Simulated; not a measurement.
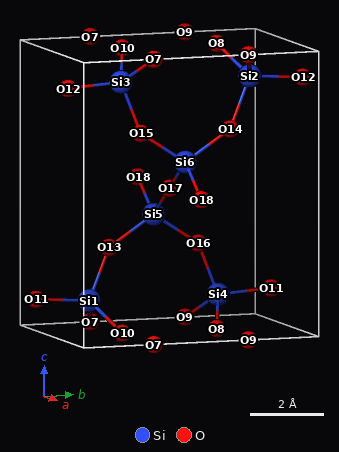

This is the input geometry for a relaxation of a crystal of SiO$_{2}$ (set up in Pmma). The picture is a ball-and-stick view of the cell of the calculation, seen slightly off an axis.

Case: volume × 0.91, shape and atoms relaxed.

The calculation used an electronic-structure code, DFT LDA, scalar-relativistic, plane waves, PAW.

The input:
```yaml
crystal:
  lattice:
    - [5.1223382397, 0.0, 0.0]
    - [0.0, 6.9449996308, 0.0]
    - [0.0, 0.0, 7.9914122463]
  atoms:
    - { symbol: Si, position: [0.25, 0.2257673805, 0.0969889936] }
    - { symbol: Si, position: [0.75, 0.7742326195, 0.9030110064] }
    - { symbol: Si, position: [0.75, 0.2257673805, 0.9030110064] }
    - { symbol: Si, position: [0.25, 0.7742326195, 0.0969889936] }
    - { symbol: Si, position: [0.25, 0.5, 0.3883546148] }
    - { symbol: Si, position: [0.75, 0.5, 0.6116453852] }
    - { symbol: O, position: [0.0, 0.2984631214, 0.0] }
    - { symbol: O, position: [0.5, 0.7015368786, 0.0] }
    - { symbol: O, position: [0.0, 0.7015368786, 0.0] }
    - { symbol: O, position: [0.5, 0.2984631214, 0.0] }
    - { symbol: O, position: [0.25, 0.0, 0.1104008421] }
    - { symbol: O, position: [0.75, 0.0, 0.8895991579] }
    - { symbol: O, position: [0.25, 0.3096303801, 0.2799358817] }
    - { symbol: O, position: [0.75, 0.6903696199, 0.7200641183] }
    - { symbol: O, position: [0.75, 0.3096303801, 0.7200641183] }
    - { symbol: O, position: [0.25, 0.6903696199, 0.2799358817] }
    - { symbol: O, position: [0.5, 0.5, 0.5] }
    - { symbol: O, position: [0.0, 0.5, 0.5] }
basis:
  ecutwfc: 420
kpoints:
  mp_grid: { grid: [4, 4, 4] }
hamiltonian:
  xc: lda
scf:
  occupations: { method: gaussian, width: 0.02 }
output:
  forces: true
  stress: true
  eigenvalues: true
relax:
  adjacent_minimum: "off"
  f_tol: 0.01
  max_steps: 30
  cell: { stress_tol: 0.1, fix: [volume] }
```

Command:
```bash
dft run input.yaml --threads 4 --pin off --max-ram 10240MiB --backend cpu --events-out ev --progress --plain --runs-dir out
```

Question: What does the optimiser find from here?

Answer: The largest moves relative to the cell, 0.094 Å, are those of O11 and O12. O11 goes along −c. By element the largest moves are O 0.094 Å, Si 0.029 Å. The drawn cell changes at constant volume: a 5.122 → 5.155 Å (+0.6 %), b 6.945 → 6.895 Å (−0.7 %), c 7.991 → 7.998 Å (+0.1 %). Near-neighbour distances that change, for instance: Si1–O13 1.574 → 1.586 Å, Si1–O10 1.580 → 1.591 Å, Si1–O11 1.572 → 1.580 Å, Si5–O17 1.561 → 1.567 Å. Bond angles that change, for instance: Si2–O12–Si3 172.2° → 177.8°, Si3–O15–Si6 145.0° → 141.3°, Si1–O7–Si3 142.7° → 140.1°. The space group stays Pmma (No. 51). After 5 accepted moves (6 points after the start) the energy has fallen by 4.7 meV per atom. The largest force component goes from 0.39 to 0.0048 eV/Å. The pressure goes from 10.05 to 7.18 GPa. At 1 point the geometry stayed and the basis and grid were re-selected for the new cell (energy shift of less than 0.05 meV per atom at most each time).

The end point in the same view:

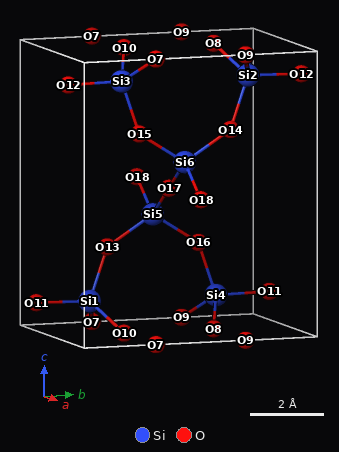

The LDA fixed-volume relaxation behind this (18 atoms in its input) took 1.9 min of wall time on 4 threads of Intel Xeon at 2.5 GHz (Skylake/Cascade Lake), with a peak memory of 0.96 GiB. The host was shared with other jobs. The program was a development build.
